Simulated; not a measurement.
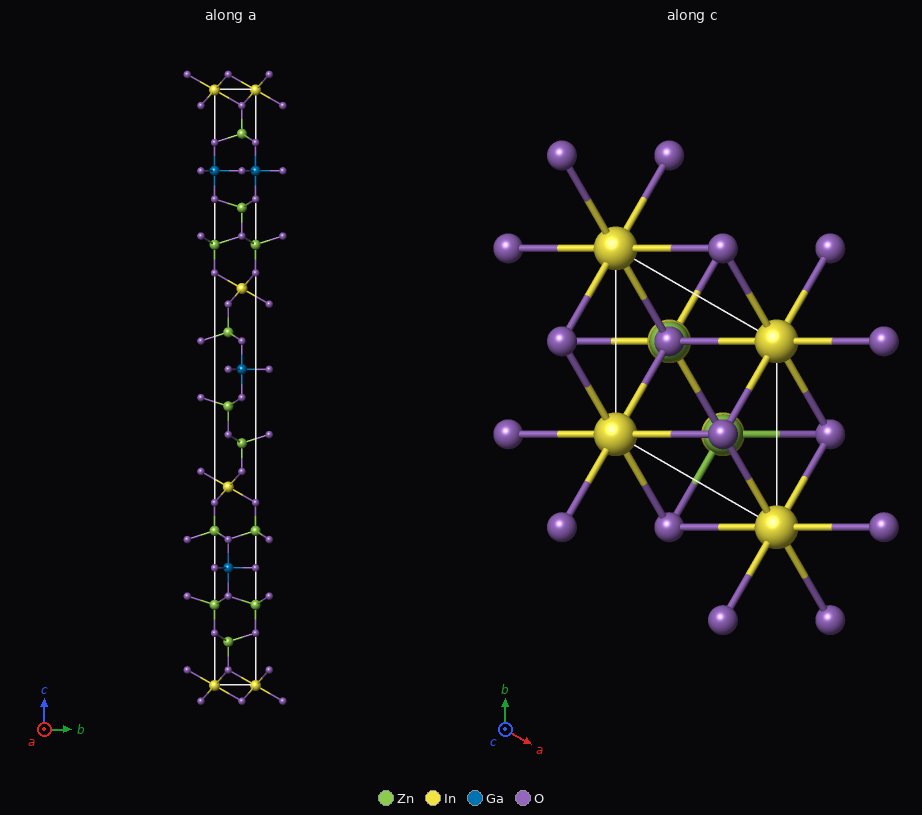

View along the a axis and along the c axis, drawn as a ball-and-stick model. One conventional unit cell is framed, with atoms on its boundary repeated. Some atoms of the next cells are drawn as well.

Zn3InGaO6, space group R3m (No. 160), a = 3.29 Å, b = 3.29 Å, c = 41.39 Å, α = 90.00°, β = 90.00°, γ = 120.00°.

Level of theory and settings: DFT r2SCAN, scalar-relativistic, plane waves, PAW, a 500 eV plane-wave basis, k-points about 0.18 Å⁻¹ apart, Gaussian smearing of 0.02 eV, no spin polarisation.

**Classify it as metallic or gapped, with the value.**

A semiconductor at this level, with a gap of 1.56 eV on the k-mesh (the true edges may lie between mesh points, so the gap can be somewhat smaller).

Its origin is a structure listed in the Materials Project. A relaxation with DFT r2SCAN, scalar-relativistic, plane waves, PAW gave the geometry drawn.
